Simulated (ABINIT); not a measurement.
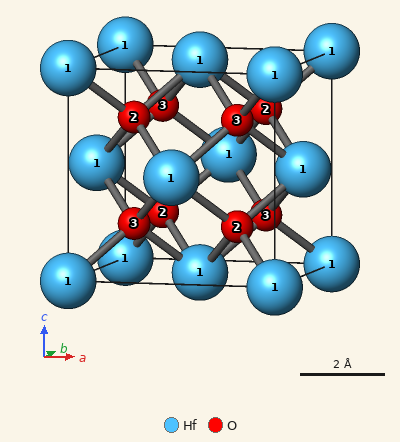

*The structure as given in the input (ball-and-stick view of the cell 4 times as large as that of the calculation, set on its symmetry axes, seen slightly off an axis; atoms are numbered from 1 in the order of the input). An atom can appear more than once, as a periodic image.*

Near neighbours in the periodic cell (some may lie outside the picture): Hf has 8 O at 2.21 Å; O has 4 Hf at 2.21 Å.

**HfO$_{2}$: dielectric calculation (part 1 of 2)**

System: HfO$_{2}$ (Fm-3m, 3 atoms in the cell).
Method: Kohn-Sham DFT of a periodic cell, LDA, PseudoDojo NC SR LDA v0.4.1 standard, no spin polarisation (ABINIT 10.8.3).

The structure derives from an entry of the Crystallography Open Database.

### What the program printed
```
.Version 10.8.3 of ABINIT
 DATASET    1 : space group Fm -3 m (#225); Bravais cF (face-center cubic)
================================================================================
 Values of the parameters that define the memory need for DATASET  1.
     intxc =       0    ionmov =       0      iscf =       7    lmnmax =       8
     lnmax =       8     mgfft =      40  mpssoang =       4    mqgrid =    3001
     natom =       3  nloc_mem =       1    nspden =       1   nspinor =       1
    nsppol =       1      nsym =      48    n1xccc =    2501    ntypat =       2
    occopt =       1   xclevel =       1
       mpw =        2239          nfft =       64000          nkpt =          10
================================================================================
================================================================================

 DATASET    2 : space group Fm -3 m (#225); Bravais cF (face-center cubic)
================================================================================
 Values of the parameters that define the memory need for DATASET  2 (RF).
     intxc =       0      iscf =      -3    lmnmax =       8     lnmax =       8
     mgfft =      40  mpssoang =       4    mqgrid =    3001     natom =       3
  nloc_mem =       1    nspden =       1   nspinor =       1    nsppol =       1
      nsym =      48    n1xccc =    2501    ntypat =       2    occopt =       1
   xclevel =       1
      nfft =       64000          nkpt =         128
================================================================================
================================================================================

 DATASET    3 : space group Fm -3 m (#225); Bravais cF (face-center cubic)
================================================================================
 Values of the parameters that define the memory need for DATASET  3 (RF).
     intxc =       0      iscf =       7    lmnmax =       8     lnmax =       8
     mgfft =      40  mpssoang =       4    mqgrid =    3001     natom =       3
  nloc_mem =       1    nspden =       1   nspinor =       1    nsppol =       1
      nsym =      48    n1xccc =    2501    ntypat =       2    occopt =       1
   xclevel =       1
      nfft =       64000          nkpt =         128
================================================================================
================================================================================

--------------------------------------------------------------------------------
------------- Echo of variables that govern the present computation ------------
--------------------------------------------------------------------------------
 -outvars: echo values of preprocessed input variables --------
            acell      1.8897261259E+00  1.8897261259E+00  1.8897261259E+00 Bohr
              amu      1.78490000E+02  1.59994000E+01
           diemac      6.00000000E+00
             ecut      3.50000000E+01 Hartree
           getddk1          0
           getddk2          0
           getddk3          2
           getwfk1          0
           getwfk2          1
           getwfk3          1
             iscf1          7
             iscf2         -3
             iscf3          7
              ixc           7
           jdtset        1    2    3
                       outvar_i_n : Printing only first  50 k-points.
           kptopt1          1
           kptopt2          2
           kptopt3          2
         kptrlatt        4   -4    4     -4    4    4     -4   -4    4
          kptrlen      3.86637965E+01
            natom           3
            nband1         12
            nband2         12
            nband3         12
           ndtset           3
            ngfft          40      40      40
             nkpt1         10
             nkpt2        128
             nkpt3        128
             nqpt1          0
             nqpt2          1
             nqpt3          1
            nstep          80
             nsym          48
           ntypat           2
        optdriver1          0
        optdriver2          1
        optdriver3          1
           prtden           0
        prtebands           0
           prteig           0
            prtwf1          1
            prtwf2          1
            prtwf3          0
           rfelfd1          0
           rfelfd2          2
           rfelfd3          3
            rprim      0.0000000000E+00  2.5575000000E+00  2.5575000000E+00
                       2.5575000000E+00  0.0000000000E+00  2.5575000000E+00
                       2.5575000000E+00  2.5575000000E+00  0.0000000000E+00
           shiftk      5.00000000E-01  5.00000000E-01  5.00000000E-01
          spgroup         225
           tolvrs1     1.00000000E-15
           tolvrs2     0.00000000E+00
           tolvrs3     1.00000000E-08
           tolwfr1     0.00000000E+00
           tolwfr2     1.00000000E-18
           tolwfr3     0.00000000E+00
            typat      1  2  2
                       outvars : Printing only first  50 k-points.
           xangst      0.0000000000E+00  0.0000000000E+00  0.0000000000E+00
                       3.8362500000E+00  3.8362500000E+00  3.8362500000E+00
                       1.2787500000E+00  1.2787500000E+00  1.2787500000E+00
            xcart      0.0000000000E+00  0.0000000000E+00  0.0000000000E+00
                       7.2494618505E+00  7.2494618505E+00  7.2494618505E+00
                       2.4164872835E+00  2.4164872835E+00  2.4164872835E+00
             xred      0.0000000000E+00  0.0000000000E+00  0.0000000000E+00
                       7.5000000000E-01  7.5000000000E-01  7.5000000000E-01
                       2.5000000000E-01  2.5000000000E-01  2.5000000000E-01
            znucl       72.00000    8.00000

================================================================================

 chkinp: Checking input parameters for consistency, jdtset=   1.

 chkinp: Checking input parameters for consistency, jdtset=   2.

 chkinp: Checking input parameters for consistency, jdtset=   3.

================================================================================
== DATASET  1 ==================================================================

--- !DatasetInfo
iteration_state: {dtset: 1, }
dimensions: {natom: 3, nkpt: 10, mband: 12, nsppol: 1, nspinor: 1, nspden: 1, mpw: 2239, }
cutoff_energies: {ecut:  35.0, pawecutdg:  -1.0, }
electrons: {nelect:   2.40000000E+01, charge:   0.00000000E+00, occopt:   1.00000000E+00, tsmear:   1.00000000E-02, }
meta: {optdriver: 0, ionmov: 0, optcell: 0, iscf: 7, paral_kgb: 0, }
...

 Exchange-correlation functional for the present dataset will be:
  LDA: Perdew-Wang 92 LSD fit to Ceperley-Alder data - ixc=7
  J.P.Perdew and Y.Wang, PRB 45, 13244 (1992)

 Real(R)+Recip(G) space primitive vectors, cartesian coordinates (Bohr,Bohr^-1):
 R(1)=  0.0000000  4.8329746  4.8329746  G(1)= -0.1034560  0.1034560  0.1034560
 R(2)=  4.8329746  0.0000000  4.8329746  G(2)=  0.1034560 -0.1034560  0.1034560
 R(3)=  4.8329746  4.8329746  0.0000000  G(3)=  0.1034560  0.1034560 -0.1034560
 Unit cell volume ucvol=  2.2577379E+02 bohr^3
 Angles (23,13,12)=  6.00000000E+01  6.00000000E+01  6.00000000E+01 degrees

 getcut: wavevector=  0.0000  0.0000  0.0000  ngfft=  40  40  40
         ecut(hartree)=     35.000   => boxcut(ratio)=   2.19751

--- Pseudopotential description ------------------------------------------------
- pspini: atom type   1  psp file is ./Hf.upf
  72.00000  12.00000  180309                  znucl, zion, pspdat
12 -1012 3 -1 1618                            pspcod,pspxc,lmax,lloc,mmax
     nproj     2     2     2     2

- pspini: atom type   2  psp file is ./O.upf
   8.00000   6.00000  201201                  znucl, zion, pspdat
12 -1012 2 -1 926                             pspcod,pspxc,lmax,lloc,mmax
     nproj     2     2     1     0

   8.27749700E+02                                ecore*ucvol(ha*bohr**3)
--------------------------------------------------------------------------------

================================================================================

--- !BeginCycle
iteration_state: {dtset: 1, }
solver: {iscf: 7, nstep: 80, nline: 4, wfoptalg: 0, }
tolerances: {tolvrs: 1.00E-15, }
...

     iter   Etot(hartree)      deltaE(h)  residm     vres2
 ETOT  1  -89.398665588778    -8.940E+01 2.355E-01 1.093E+03
 ETOT  2  -89.176418513639     2.222E-01 2.266E-02 2.074E+03
 ETOT  3  -89.689686371416    -5.133E-01 4.469E-03 5.752E+01
 ETOT  4  -89.700837950220    -1.115E-02 7.258E-05 1.559E+00
 ETOT  5  -89.701180393497    -3.424E-04 7.031E-06 5.352E-03
 ETOT  6  -89.701181928825    -1.535E-06 5.114E-08 1.806E-05
 ETOT  7  -89.701181938729    -9.905E-09 6.263E-09 1.843E-05
 ETOT  8  -89.701181944139    -5.410E-09 3.656E-10 1.048E-07
 ETOT  9  -89.701181944195    -5.642E-11 4.170E-11 1.507E-09
 ETOT 10  -89.701181944200    -4.647E-12 2.471E-12 6.419E-10
 ETOT 11  -89.701181944201    -1.194E-12 3.016E-13 5.077E-12
 ETOT 12  -89.701181944198     3.013E-12 1.812E-14 2.856E-14
 ETOT 13  -89.701181944202    -3.737E-12 2.284E-15 2.062E-16

 At SCF step   13       vres2   =  2.06E-16 < tolvrs=  1.00E-15 =>converged.

 Cartesian components of stress tensor (hartree/bohr^3)
  sigma(1 1)=  8.03274573E-04  sigma(3 2)=  0.00000000E+00
  sigma(2 2)=  8.03274573E-04  sigma(3 1)=  0.00000000E+00
  sigma(3 3)=  8.03274573E-04  sigma(2 1)=  0.00000000E+00

--- !ResultsGS
iteration_state: {dtset: 1, }
comment   : Summary of ground state results
lattice_vectors:
- [  0.0000000,   4.8329746,   4.8329746, ]
- [  4.8329746,   0.0000000,   4.8329746, ]
- [  4.8329746,   4.8329746,   0.0000000, ]
lattice_lengths: [   6.83486,    6.83486,    6.83486, ]
lattice_angles: [ 60.000,  60.000,  60.000, ] # degrees, (23, 13, 12)
lattice_volume:   2.2577379E+02
convergence: {deltae: -3.737E-12, res2:  2.062E-16, residm:  2.284E-15, diffor: null, }
etotal    :  -8.97011819E+01
entropy   :   0.00000000E+00
fermie    :   2.57584865E-01
cartesian_stress_tensor: # hartree/bohr^3
- [  8.03274573E-04,   0.00000000E+00,   0.00000000E+00, ]
- [  0.00000000E+00,   8.03274573E-04,   0.00000000E+00, ]
- [  0.00000000E+00,   0.00000000E+00,   8.03274573E-04, ]
pressure_GPa:  -2.3633E+01
xred      :
- [  0.0000E+00,   0.0000E+00,   0.0000E+00, Hf]
- [  7.5000E-01,   7.5000E-01,   7.5000E-01,  O]
- [  2.5000E-01,   2.5000E-01,   2.5000E-01,  O]
cartesian_forces: # hartree/bohr
- [ -0.00000000E+00,  -0.00000000E+00,  -0.00000000E+00, ]
- [ -0.00000000E+00,  -0.00000000E+00,  -0.00000000E+00, ]
- [ -0.00000000E+00,  -0.00000000E+00,  -0.00000000E+00, ]
force_length_stats: {min:   0.00000000E+00, max:   0.00000000E+00, mean:   0.00000000E+00, }
...

 Integrated electronic density in atomic spheres:
 ------------------------------------------------
 Atom  Sphere_radius  Integrated_density
    1        2.00000          8.28094942
    2        2.00000          6.30708308
    3        2.00000          6.30708308
================================================================================

 ----iterations are completed or convergence reached----

 Mean square residual over all n,k,spin=   19.612E-18; max=  22.845E-16
 reduced coordinates (array xred) for    3 atoms
       0.000000000000      0.000000000000      0.000000000000
       0.750000000000      0.750000000000      0.750000000000
       0.250000000000      0.250000000000      0.250000000000
 rms dE/dt=  0.0000E+00; max dE/dt=  0.0000E+00; dE/dt below (all hartree)
    1       0.000000000000      0.000000000000      0.000000000000
    2       0.000000000000      0.000000000000      0.000000000000
    3       0.000000000000      0.000000000000      0.000000000000

 cartesian coordinates (angstrom) at end:
    1      0.00000000000000     0.00000000000000     0.00000000000000
    2      3.83625000000000     3.83625000000000     3.83625000000000
    3      1.27875000000000     1.27875000000000     1.27875000000000

 cartesian forces (hartree/bohr) at end:
    1     -0.00000000000000    -0.00000000000000    -0.00000000000000
    2     -0.00000000000000    -0.00000000000000    -0.00000000000000
    3     -0.00000000000000    -0.00000000000000    -0.00000000000000
 frms,max,avg= 0.0000000E+00 0.0000000E+00   0.000E+00  0.000E+00  0.000E+00 h/b

 cartesian forces (eV/Angstrom) at end:
    1     -0.00000000000000    -0.00000000000000    -0.00000000000000
    2     -0.00000000000000    -0.00000000000000    -0.00000000000000
    3     -0.00000000000000    -0.00000000000000    -0.00000000000000
 frms,max,avg= 0.0000000E+00 0.0000000E+00   0.000E+00  0.000E+00  0.000E+00 e/A
 length scales=  1.889726125908  1.889726125908  1.889726125908 bohr
              =  1.000000000000  1.000000000000  1.000000000000 angstroms
 Fermi (or HOMO) energy (hartree) =   0.25758   Average Vxc (hartree)=  -0.46184
 Eigenvalues (hartree) for nkpt=  10  k points:
 kpt#   1, nband= 12, wtk=  0.09375, kpt= -0.1250 -0.2500  0.0000 (reduced coord)
  -1.97743   -0.82549   -0.82057   -0.82053   -0.37619   -0.30797    0.09395    0.09470
   0.13245    0.16573    0.23656    0.24038
 prteigrs : prtvol=0 or 1, do not print more k-points.

--- !EnergyTerms
iteration_state     : {dtset: 1, }
comment             : Components of total free energy in Hartree
kinetic             :  3.65147713470268E+01
hartree             :  1.39379008519643E+01
xc                  : -2.24195962617381E+01
Ewald energy        : -6.72333630699203E+01
psp_core            :  3.66627896583652E+00
local_psp           : -5.13353613275534E+01
non_local_psp       : -2.83181244981757E+00
total_energy        : -8.97011819442018E+01
total_energy_eV     : -2.44089350860469E+03
band_energy         : -8.28432125873552E+00
...

 Cartesian components of stress tensor (hartree/bohr^3)
  sigma(1 1)=  8.03274573E-04  sigma(3 2)=  0.00000000E+00
  sigma(2 2)=  8.03274573E-04  sigma(3 1)=  0.00000000E+00
  sigma(3 3)=  8.03274573E-04  sigma(2 1)=  0.00000000E+00

-Cartesian components of stress tensor (GPa)         [Pressure= -2.3633E+01 GPa]
- sigma(1 1)=  2.36331539E+01  sigma(3 2)=  0.00000000E+00
- sigma(2 2)=  2.36331539E+01  sigma(3 1)=  0.00000000E+00
- sigma(3 3)=  2.36331539E+01  sigma(2 1)=  0.00000000E+00

================================================================================
== DATASET  2 ==================================================================

--- !DatasetInfo
iteration_state: {dtset: 2, }
dimensions: {natom: 3, nkpt: 128, mband: 12, nsppol: 1, nspinor: 1, nspden: 1, mpw: 2239, }
cutoff_energies: {ecut:  35.0, pawecutdg:  -1.0, }
electrons: {nelect:   2.40000000E+01, charge:   0.00000000E+00, occopt:   1.00000000E+00, tsmear:   1.00000000E-02, }
meta: {optdriver: 1, rfelfd: 2, }
...

 mkfilename : getwfk/=0, take file _WFK from output of DATASET   1.

 Exchange-correlation functional for the present dataset will be:
  LDA: Perdew-Wang 92 LSD fit to Ceperley-Alder data - ixc=7
  J.P.Perdew and Y.Wang, PRB 45, 13244 (1992)

 Real(R)+Recip(G) space primitive vectors, cartesian coordinates (Bohr,Bohr^-1):
 R(1)=  0.0000000  4.8329746  4.8329746  G(1)= -0.1034560  0.1034560  0.1034560
 R(2)=  4.8329746  0.0000000  4.8329746  G(2)=  0.1034560 -0.1034560  0.1034560
 R(3)=  4.8329746  4.8329746  0.0000000  G(3)=  0.1034560  0.1034560 -0.1034560
 Unit cell volume ucvol=  2.2577379E+02 bohr^3
 Angles (23,13,12)=  6.00000000E+01  6.00000000E+01  6.00000000E+01 degrees
 setup1 : take into account q-point for computing boxcut.

 getcut: wavevector=  0.0000  0.0000  0.0000  ngfft=  40  40  40
         ecut(hartree)=     35.000   => boxcut(ratio)=   2.19751
--------------------------------------------------------------------------------

 ==>  initialize data related to q vector <==
```
